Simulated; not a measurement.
**MoS₂: geometry relaxation**

MoS₂ (R-3m, 3 atoms in the cell), computed with DFT r2SCAN, scalar-relativistic, plane waves, PAW, no spin polarisation.

The structure derives from an entry of the Crystallography Open Database.

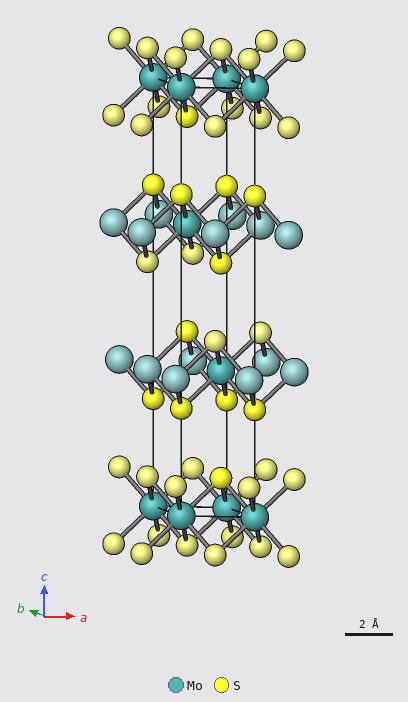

*The starting structure (ball-and-stick view of the cell 3 times as large as that of the calculation, set on its symmetry axes, seen slightly off an axis; neighbours outside the cell are drawn fainter).*

Near neighbours in the crystal (not all of them lie inside the picture): Mo has 6 S at 2.42 Å; S has 3 Mo at 2.42 Å.

Key numbers

```tsv
quantity	value
outcome	converged
space group (tolerance 0.01 Å)	R-3m (166)
electrons treated	26
free energy	−6781.2858 eV
Fermi energy	10.227 eV
gap on the k-point mesh	none (metallic)
pressure	0.01 GPa
final volume	56.30 Å³
largest force (length of the vector) at the end	0.003 eV/Å
final cell	a = 6.555 Å, b = 6.555 Å, c = 6.555 Å, α = 28.40°, β = 28.40°, γ = 28.40°
hardware	1 thread of Intel Xeon @ 2.50GHz (Skylake/Cascade Lake), 32 GiB of memory available, shared host
wall time	4.4 min
peak memory	1 GiB
```

The input
```yaml
crystal:
  lattice:
    - [1.6087603564, 0.9288182248, 6.2666657017]
    - [-1.6087603564, 0.9288182248, 6.2666657017]
    - [0.0, -1.8576364496, 6.2666657017]
  atoms:
    - { symbol: Mo, position: [0.0, 0.0, 0.0] }
    - { symbol: S, position: [0.7493339082, 0.7493339082, 0.7493339082] }
    - { symbol: S, position: [0.2506660918, 0.2506660918, 0.2506660918] }
basis:
  ecutwfc: 500
kpoints:
  mp_grid: { grid: [18, 18, 18] }
hamiltonian:
  xc: r2scan
scf:
  occupations: { method: gaussian, width: 0.1 }
output:
  forces: true
  stress: true
  eigenvalues: true
  write_density: true
  write_potential: true
  elf: true
  volumetric_format: npy
relax:
  adjacent_minimum: "off"
  f_tol: 0.005
  max_steps: 80
  cell: { stress_tol: 0.05 }
```

Launch command:
```bash
dft run input.yaml --threads 1 --pin off --max-ram 2560MiB --backend cpu --events-out ev --progress --plain --runs-dir out
```

The program's output
```
basis.fft_grid_basis auto: the FFT boxes are laid along the combinations [[1, -1, 0], [0, 1, 0], [0, -1, 1]] of the cell's own vectors, 3.218, 6.536 and 3.218 Å long. The dense box has 24×48×24 points. Along the cell's own vectors, as sized, it would have 48×48×48, 4.00 times as many. Of the 12 symmetry operations that the crystal satisfies within crystal.symmetry.tolerance (time reversal apart; of a slab, those that keep its plane) the dense box along the cell's own vectors carries 12, and the one as laid loses 8 of those. basis.fft_grid_basis: typed keeps the cell's own vectors: state it where this run's energies or levels are differenced outside the engine with another run's, or held beside a run that keeps those vectors. Those combinations have planes normal to reciprocal vector 3, as the cell's own vectors have. Each planar average written beside output.write_density, output.write_potential has a row for each plane of the box: 24. The volumetric files lie along those combinations, not along the cell's own vectors: a cube or XSF file states them, and fields.json those of NumPy files.
Engine: dft, x86_64-unknown-linux-gnu
Pseudopotentials: kind: paw
Pseudopotential: Mo, paw, valence charge 14, recommended cutoff 500 eV (meta_gga), Mo.paw
Pseudopotential: S, paw, valence charge 6, recommended cutoff 500 eV (meta_gga), S.paw
Functional definition: r2SCAN
  parameter k0 = 0.174
  parameter k1 = 0.065
  parameter a1 = 4.9479
  exchange = r2scan_x(k0 = k0, k1 = k1, a1 = a1)
  correlation = r2scan_c
Crystal: 3 atoms, lattice volume = 56.184 Å³
Basis set: ecut = 500 eV, 1415 PW (Γ), FFT grids on a1−a2, a2, −a2+a3, exchange–correlation on 96×192×96 points (64 copies of the dense FFT grid, shifted against one another)
Bands: 17, of which v1, the nominal top of the filled ones, is band 13 counted from 1 (12 counted from 0)
Symmetry: 12 space group operations
Space group: R-3m (ITA 166), of the structure as read, at distance tolerance 3.8e-5 Å
k-points: 580 of 5832
Non-local potential: Mo, projectors of the file, l = 0: 3, l = 1: 2, l = 2: 2, l = 3: 1
Non-local potential: S, projectors of the file, l = 0: 2, l = 1: 2, l = 2: 2
PAW form: soft (Blöchl's): semilocal exchange-correlation on the pseudo side does not see the compensation charge
PAW frozen core: Mo, regenerated for the run's functional (the file was generated under x = pbe(κ = 0.804, μ = 0.2195149727645171), c = pbe(β = 0.06672455060314922))
PAW frozen core: S, regenerated for the run's functional (the file was generated under x = pbe(κ = 0.804, μ = 0.2195149727645171), c = pbe(β = 0.06672455060314922))
PAW one-centre angular grid: Mo, 590 points (default); XC on 160 Gauss nodes
PAW one-centre angular grid: S, 302 points (default); XC on 160 Gauss nodes
Initial density: superposition of atomic densities (neutral atoms: chi_scale 0, normalization atom), corrected by the library's trained network
Initial wavefunctions: pseudopotential atomic-orbital guess
Functional: x = r2scan, c = r2scan; τ floored in thin density (d = 2e-4 eV/Å³)
SCF iter   1: F=—  HF=-6781.279326 eV  |F-HF|=—  |Δ(HF+E_count)|=         —  Δρ=1.19e-2  dr2=1.80e-1  dr2_τ=4.99e-2  ethr=1.77e-3  ⟨swp⟩=5.7  Hψ=52253  notcnv=0
preconditioner: auto → LDOS  [metal: Δε(μ)=0.009 eV  Ē_g=8.337 eV  σ=0.100 eV  W_gap=0.05  n_scr=16 (ndim 8)  ℏωp=21.0 eV  f_vac=0.022  D(μ)=0.82/eV (n_scr^D=2)  β→1.0]
SCF iter   2: F=—  HF=-6781.307496 eV  |F-HF|=—  |Δ(HF+E_count)|=   2.82e-2  Δρ=9.67e-3  dr2=1.67e-1  dr2_τ=1.91e-2  ethr=6.91e-4  ⟨swp⟩=3.3  Hψ=23266  notcnv=0
SCF iter   3: F=—  HF=-6781.285660 eV  |F-HF|=—  |Δ(HF+E_count)|=   2.18e-2  Δρ=1.41e-3  dr2=2.58e-3  dr2_τ=1.18e-4  ethr=6.42e-4  ⟨swp⟩=2.2  Hψ=14570  notcnv=0
SCF iter   4: F=—  HF=-6781.285663 eV  |F-HF|=—  |Δ(HF+E_count)|=   2.16e-6  Δρ=3.66e-4  dr2=6.09e-5  dr2_τ=9.03e-6  ethr=9.91e-6  ⟨swp⟩=2.1  Hψ=13894  notcnv=0
SCF iter   5: F=—  HF=-6781.285696 eV  |F-HF|=—  |Δ(HF+E_count)|=   3.33e-5  Δρ=8.29e-5  dr2=4.02e-6  dr2_τ=5.65e-7  ethr=2.34e-7  ⟨swp⟩=2.0  Hψ=15182  notcnv=0
SCF iter   6: F=—  HF=-6781.285696 eV  |F-HF|=—  |Δ(HF+E_count)|=   7.72e-8  Δρ=2.10e-5  dr2=2.23e-7  dr2_τ=3.37e-8  ethr=1.55e-8  ⟨swp⟩=2.1  Hψ=15441  notcnv=0
SCF iter   7: F=-6781.285696 eV  HF=-6781.285696 eV  |F-HF|=1.84e-8  |Δ(HF+E_count)|=   3.02e-7  Δρ=6.48e-6  dr2=2.90e-8  dr2_τ=1.23e-9  ethr=3.85e-10  ⟨swp⟩=10.1  Hψ=74650  notcnv=0
SCF 1 converged in 7 iterations: F = -6781.285696 eV  dr2 = 2.90e-8
  greatest PAW one-centre occupation: 0.996 electrons in one spin orbital (limit 2), on the Mo atom at site 0 (counted from 0), in its partial waves of l = 0
relax step   1: F+E_penalty+E_count = -6781.28569611 eV  Δ(F+E_penalty+E_count) = +0.000e0 eV  max|allowed force component| = 1.219e-2 eV/Å  Δτ_max = 0.0000 Å  P = -0.089 GPa  Ω = 56.184 Å³  (7 SCF iters, dr2 threshold 1.00e-7 eV, accepted)
Crystal: 3 atoms, lattice volume = 56.235 Å³
Initial density: handed on by an earlier stage of this run
Initial wavefunctions: those handed on with the density
iter 1 solved again at ethr=5.61e-7 eV; its pass at ethr=3.10e-3 eV (dr2=1.46e-4 eV) is discarded
SCF iter   1: F=—  HF=-6781.285582 eV  |F-HF|=—  |Δ(HF+E_count)|=         —  Δρ=3.76e-4  dr2=1.43e-4  dr2_τ=1.83e-4  ethr=5.61e-7  ⟨swp⟩=2.9  Hψ=58193  notcnv=0
preconditioner: auto → LDOS  [metal: Δε(μ)=0.026 eV  Ē_g=8.239 eV  σ=0.100 eV  W_gap=0.15  n_scr=16 (ndim 8)  ℏωp=21.0 eV  f_vac=0.023  D(μ)=0.79/eV (n_scr^D=2)  β→1.0]
SCF iter   2: F=—  HF=-6781.285764 eV  |F-HF|=—  |Δ(HF+E_count)|=   1.82e-4  Δρ=2.49e-4  dr2=8.22e-5  dr2_τ=1.17e-5  ethr=5.49e-7  ⟨swp⟩=2.0  Hψ=15868  notcnv=0
SCF iter   3: F=—  HF=-6781.285752 eV  |F-HF|=—  |Δ(HF+E_count)|=   1.13e-5  Δρ=5.89e-5  dr2=3.68e-6  dr2_τ=2.54e-7  ethr=3.16e-7  ⟨swp⟩=2.2  Hψ=11689  notcnv=0
SCF iter   4: F=—  HF=-6781.285753 eV  |F-HF|=—  |Δ(HF+E_count)|=   6.92e-7  Δρ=1.82e-5  dr2=2.83e-7  dr2_τ=2.98e-8  ethr=1.41e-8  ⟨swp⟩=2.2  Hψ=13823  notcnv=0
SCF iter   5: F=-6781.285753 eV  HF=-6781.285753 eV  |F-HF|=1.02e-8  |Δ(HF+E_count)|=   4.31e-8  Δρ=5.05e-6  dr2=1.50e-8  dr2_τ=6.83e-10  ethr=1.58e-10  ⟨swp⟩=10.5  Hψ=72898  notcnv=0
SCF 2 converged in 5 iterations: F = -6781.285753 eV  dr2 = 1.50e-8
relax step   2: F+E_penalty+E_count = -6781.28575301 eV  Δ(F+E_penalty+E_count) = -5.690e-5 eV  max|allowed force component| = 5.480e-3 eV/Å  Δτ_max = 0.0033 Å  P = +0.057 GPa  Ω = 56.235 Å³  energy of the carried Pulay correction = -1.153e-5 eV  (5 SCF iters, dr2 threshold 4.11e-8 eV, accepted)
Crystal: 3 atoms, lattice volume = 56.298 Å³
iter 1 solved again at ethr=2.89e-8 eV; its pass at ethr=3.10e-3 eV (dr2=7.52e-6 eV) is discarded
SCF iter   1: F=—  HF=-6781.285699 eV  |F-HF|=—  |Δ(HF+E_count)|=         —  Δρ=1.09e-4  dr2=6.52e-6  dr2_τ=3.70e-5  ethr=2.89e-8  ⟨swp⟩=3.3  Hψ=61165  notcnv=0
preconditioner: auto → LDOS  [metal: Δε(μ)=0.026 eV  Ē_g=8.238 eV  σ=0.100 eV  W_gap=0.15  n_scr=16 (ndim 8)  ℏωp=21.0 eV  f_vac=0.024  D(μ)=0.79/eV (n_scr^D=2)  β→1.0]
SCF iter   2: F=—  HF=-6781.285748 eV  |F-HF|=—  |Δ(HF+E_count)|=   4.98e-5  Δρ=6.37e-5  dr2=6.80e-6  dr2_τ=1.15e-7  ethr=2.51e-8  ⟨swp⟩=2.0  Hψ=17617  notcnv=0
SCF iter   3: F=—  HF=-6781.285747 eV  |F-HF|=—  |Δ(HF+E_count)|=   1.39e-6  Δρ=1.87e-5  dr2=2.03e-7  dr2_τ=4.09e-8  ethr=2.51e-8  ⟨swp⟩=2.0  Hψ=13965  notcnv=0
SCF iter   4: F=—  HF=-6781.285747 eV  |F-HF|=—  |Δ(HF+E_count)|=   6.32e-8  Δρ=5.94e-6  dr2=2.56e-8  dr2_τ=5.34e-9  ethr=7.80e-10  ⟨swp⟩=2.0  Hψ=15841  notcnv=0
SCF iter   5: F=-6781.285747 eV  HF=-6781.285747 eV  |F-HF|=1.49e-9  |Δ(HF+E_count)|=   1.54e-9  Δρ=1.45e-6  dr2=2.02e-9  dr2_τ=2.42e-10  ethr=6.12e-11  ⟨swp⟩=8.3  Hψ=58706  notcnv=0
SCF 3 converged in 5 iterations: F = -6781.285747 eV  dr2 = 2.02e-9
relax step   3: F+E_penalty+E_count = -6781.28574714 eV  Δ(F+E_penalty+E_count) = +5.866e-6 eV  max|allowed force component| = 2.701e-3 eV/Å  Δτ_max = 0.0013 Å  P = +0.014 GPa  Ω = 56.298 Å³  energy of the carried Pulay correction = -2.578e-5 eV  (5 SCF iters, dr2 threshold 1.59e-8 eV, accepted)
Initial wavefunctions: pseudopotential atomic-orbital guess (no wavefunctions were taken with the density)
iter 1 solved again at ethr=2.63e-7 eV; its pass at ethr=3.10e-3 eV (dr2=6.83e-5 eV) is discarded
SCF iter   1: F=—  HF=-6781.285767 eV  |F-HF|=—  |Δ(HF+E_count)|=         —  Δρ=2.37e-5  dr2=1.12e-8  dr2_τ=2.06e-8  ethr=2.63e-7  ⟨swp⟩=3.3  Hψ=80873  notcnv=0
eigensolver tolerance schedule: the retry pair's looser diagonalisation over-reported the residual by 6090.64 of it (diagonalisation noise at 1.07 of the residual, at the tolerance the schedule requests for it); recorded, not acted on — ethr = c·dr2/N_el stays at c = 1.0e-1
SCF iter   2: F=—  HF=-6781.285771 eV  |F-HF|=—  |Δ(HF+E_count)|=   3.33e-6  Δρ=1.90e-6  dr2=9.48e-9  dr2_τ=3.23e-10  ethr=4.31e-11  ⟨swp⟩=3.1  Hψ=21491  notcnv=0
SCF iter   3: F=—  HF=-6781.285771 eV  |F-HF|=—  |Δ(HF+E_count)|=   6.30e-9  Δρ=1.34e-6  dr2=1.18e-9  dr2_τ=2.67e-10  ethr=3.65e-11  ⟨swp⟩=2.0  Hψ=13967  notcnv=0
SCF iter   4: F=—  HF=-6781.285771 eV  |F-HF|=—  |Δ(HF+E_count)|=   4.27e-9  Δρ=3.05e-7  dr2=3.93e-11  dr2_τ=1.59e-11  ethr=4.52e-12  ⟨swp⟩=2.3  Hψ=13275  notcnv=0
SCF iter   5: F=-6781.285771 eV  HF=-6781.285771 eV  |F-HF|=1.82e-12  |Δ(HF+E_count)|=  1.95e-10  Δρ=8.87e-8  dr2=4.68e-12  dr2_τ=1.26e-12  ethr=1.00e-12  ⟨swp⟩=7.3  Hψ=49012  notcnv=0
SCF 4 converged in 5 iterations: F = -6781.285771 eV  dr2 = 4.68e-12
relax step   4: F+E_penalty+E_count = -6781.28577054 eV  Δ(F+E_penalty+E_count) = -2.340e-5 eV  max|allowed force component| = 2.697e-3 eV/Å  Δτ_max = 0.0000 Å  P = +0.014 GPa  Ω = 56.298 Å³  stress off target by 2.63e-2 GPa  SCF on the basis re-selected at this cell (its energy is not comparable with the rows above)  (5 SCF iters)
```

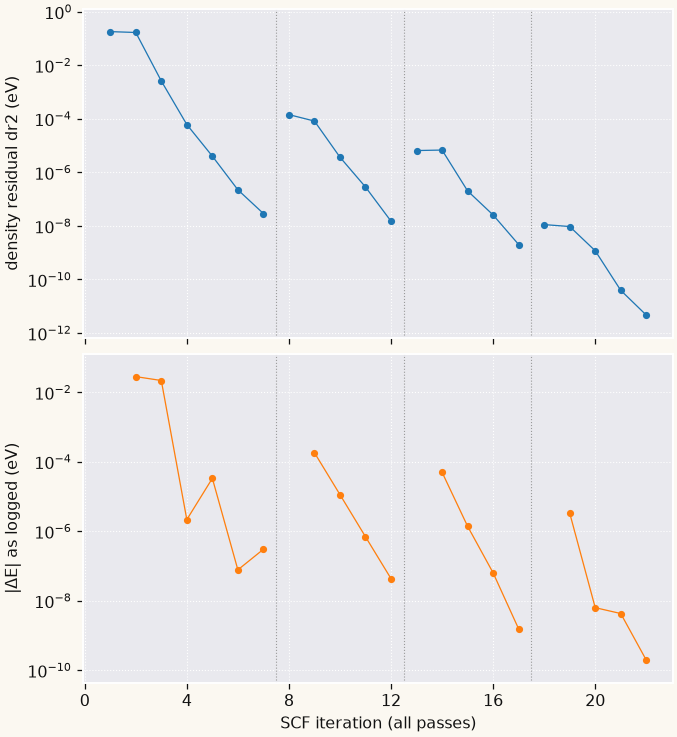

*Convergence of the self-consistent field: density residual dr2 and size of the energy change against the SCF iteration. The dotted lines part the SCF passes of the relaxation: geometry steps, rejected trials and re-solves on a re-selected basis.*

The passes take 7, 5, 5 and 5 iterations.

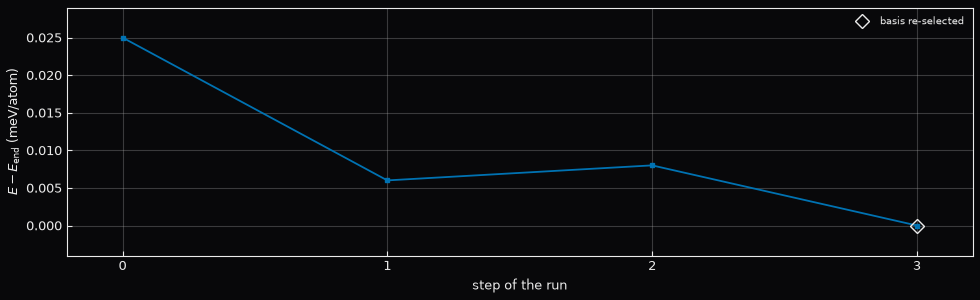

*Progress of the relaxation, step by step (the first geometry is step 0 here and step 1 in the log).*

Over 2 geometry steps the energy falls by next to nothing (0.0 meV per atom). Largest force component: 0.012 eV/Å at the start, 0.0027 eV/Å at the end. The pressure goes from −0.09 to 0.01 GPa. The largest moves relative to the cell, 0.005 Å, are those of S2 and S3. Mo stays in place. A last SCF at the same geometry on a re-selected plane-wave basis shifts the energy by next to nothing (0.0 meV per atom). (Atoms are counted from 1 in the order of the input.)

```
basis re-selected at this cell: Δ(F+E_penalty+E_count) = -2.340e-5 eV, ΔP = -0.000 GPa vs the last step (what re-selecting the basis moved, of the pressure what is left beyond the Pulay correction that the steps carried, after the strain that the cell walked since its last selection, with what the two solves' SCF thresholds leave and, on support functions, any second-order correction that the steps lacked; it is no measure of the basis error at this ecutwfc). This SCF's stress stands 2.63e-2 GPa from its target on what of the cell is left free (relax.cell.stress_tol is 5.00e-2 GPa) and its largest allowed force component is 2.70e-3 eV/Å (relax.f_tol is 5.00e-3 eV/Å): within both
SCF converged after 5 iterations
Free energy (F): -6781.285771 eV
Harris-Foulkes:  -6781.285771 eV  (|F-HF|=1.82e-12)
Internal energy: -6781.281810 eV  (E = F + TS)
E sigma→0 (E₀):  -6781.283790 eV
Entropy (-TS):   -0.003961 eV (-1.320 meV/atom)
Fermi energy:    10.227397 eV
--- Per-component energies (eV) ---
  E_band       = -194.657104
  E_kinetic    = 653.186900
  E_local      = -2054.268135  (includes V_loc(G=0)·N_el)
  E_nonlocal   = 198.731993
  E_hartree    = 790.398229
  E_xc         = -361.681807
  E_vxc        = -444.692854  (∫ρ·V_xc dr)
  E_paw        = -4435.837109  (= ΣΔE_a)
  E_vpaw       = -154.148849  (= ΣTr[D̂ρ^β])
  E_aug_tail   = 0.000008  (compensation charges beyond the density's cutoff)
  E_vtau       = 25.737300  (kinetic-family band-sum trace: ∫τ·v_τ [+ j·A + Jᵃ·Aᵃ] dr)
  E_ewald      = -1571.371151
  E_core_change = -0.440737  (= ΣΔE_core)
  E_smearing   = -0.003961  (= −TS)
  E_closure    = 0.000000  (closes the sum)
  Σ components = -6781.285771   (vs F -6781.285771, Δ=0.00e0)
--- Forces (eV/Å), atoms counted from 1 ---
  atom   1  Mo    -0.00000000     0.00000000    -0.00000000
  atom   2  S     -0.00000000     0.00000000     0.00269747
  atom   3  S      0.00000000    -0.00000000    -0.00269747
  max |Σ_I F_I| component: 2.10e-30 eV/Å
--- Stress (GPa, compression-positive) ---
        0.008346       0.000000       0.000000
        0.000000       0.008346      -0.000000
        0.000000       0.000000       0.026298
  P = ⅓ Tr σ = 0.0143 GPa (0.143 kbar)
--- Band table (eV; the first three rows and the last of 580) ---
  k-point 0: bands = ["-53.6138", "-26.9077", "-26.8568", "-26.8568", "-5.3879", "-3.8727", "3.2151", "5.9994", "5.9994", "8.2210", "9.0825", "9.2178", "9.2178", "9.8480", "9.8480", "13.5782", "13.5782"]
  k-point 1: bands = ["-53.6127", "-26.9055", "-26.8678", "-26.8593", "-5.3381", "-3.8633", "3.2799", "5.8661", "6.0266", "8.2942", "8.8341", "8.9667", "9.1205", "10.0092", "10.0985", "13.4219", "13.5437"]
  k-point 2: bands = ["-53.6096", "-26.9002", "-26.8981", "-26.8665", "-5.1920", "-3.8354", "3.4672", "5.5621", "6.0971", "8.0658", "8.4495", "8.5856", "9.1319", "10.2222", "10.4762", "13.1206", "13.4662"]
  k-point 579: bands = ["-53.6138", "-26.9078", "-26.8568", "-26.8568", "-5.1825", "-4.1987", "4.0957", "6.0141", "6.0141", "6.3459", "9.2259", "9.2259", "9.7653", "9.7653", "10.0886", "13.6727", "13.6727"]
--- Relaxed structure (3 steps of the walk, 3 accepted, 1 SCFs on fresh bases) ---
  F+E_penalty+E_count = -6781.28577054 eV   max|allowed force component| = 2.697e-3 eV/Å   (the final SCF, on the basis selected at the relaxed cell)
  cell:  # Å, volume = 56.2977 Å³
    - [1.6078590701855817, 0.928297866990626, 6.286425379499155]
    - [-1.6078590701855817, 0.928297866990626, 6.286425379499155]
    - [-6.782624930056428e-34, -1.8565957339812533, 6.286425379499155]
  atoms:
    - { symbol: Mo, position: [7.689378293867671e-21, 7.689378293867597e-21, 7.689378293868181e-21] }
    - { symbol: S, position: [0.7490867719166115, 0.7490867719166115, 0.7490867719166117] }
    - { symbol: S, position: [0.25091322808338845, 0.25091322808338845, 0.25091322808338845] }
```

Trajectory as extended XYZ (Å, eV, eV/Å), 4 frames, from step=1 to step=4
```
3
Lattice="1.6088 0.9288 6.2667 -1.6088 0.9288 6.2667 0.0000 -1.8576 6.2667" Properties=species:S:1:pos:R:3:forces:R:3 step=1 energy=-6781.28570 pressure_GPa=-0.09
Mo    0.0000    0.0000    0.0000    0.0000   0.0000   0.0000
S     0.0000    0.0000   14.0875    0.0000   0.0000  -0.0122
S     0.0000    0.0000    4.7125    0.0000   0.0000   0.0122
3
Lattice="1.6077 0.9282 6.2807 -1.6077 0.9282 6.2807 0.0000 -1.8564 6.2807" Properties=species:S:1:pos:R:3:forces:R:3 step=2 energy=-6781.28575 pressure_GPa=0.06
Mo    0.0000    0.0000    0.0000    0.0000   0.0000   0.0000
S     0.0000    0.0000   14.1158    0.0000   0.0000   0.0055
S     0.0000    0.0000    4.7264    0.0000   0.0000  -0.0055
3
Lattice="1.6079 0.9283 6.2864 -1.6079 0.9283 6.2864 0.0000 -1.8566 6.2864" Properties=species:S:1:pos:R:3:forces:R:3 step=3 energy=-6781.28575 pressure_GPa=0.01
Mo    0.0000    0.0000    0.0000    0.0000   0.0000   0.0000
S     0.0000    0.0000   14.1272    0.0000   0.0000   0.0027
S     0.0000    0.0000    4.7320    0.0000   0.0000  -0.0027
3
Lattice="1.6079 0.9283 6.2864 -1.6079 0.9283 6.2864 0.0000 -1.8566 6.2864" Properties=species:S:1:pos:R:3:forces:R:3 step=4 energy=-6781.28577 pressure_GPa=0.01
Mo    0.0000    0.0000    0.0000    0.0000   0.0000   0.0000
S     0.0000    0.0000   14.1272    0.0000   0.0000   0.0027
S     0.0000    0.0000    4.7320    0.0000   0.0000  -0.0027
```

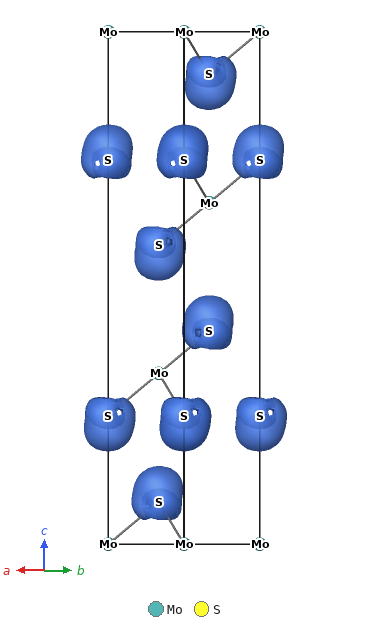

*Isosurface of the electron localisation function at 0.8 (blue), seen along [110]. Core shells and regions of very low density are left out. Sticks mark near contacts. The outline is the cell set on symmetry axes.*

Profiles from the grid: Mo–S (2.42 Å): the ELF is about 0.40 at the midpoint. In a PAW calculation such maps are meaningful between the atoms, not at the nuclei.

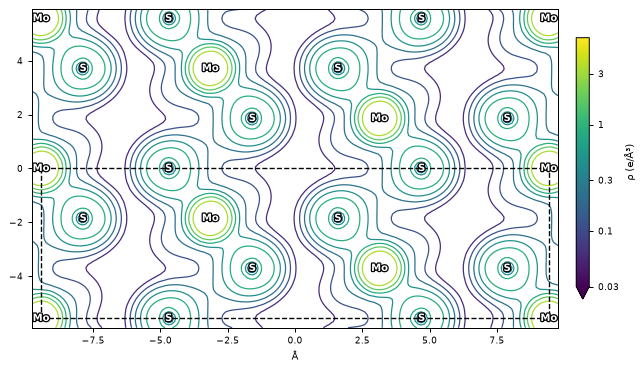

*Valence charge density (pseudo) on the (110) plane of the conventional cell.*

Atoms in the plane: Mo and S. Mo–S (2.42 Å): the density is about 0.57 e/Å³ at the midpoint. Away from the nuclei the density in this plane falls to 0.01 e/Å³ at its lowest.
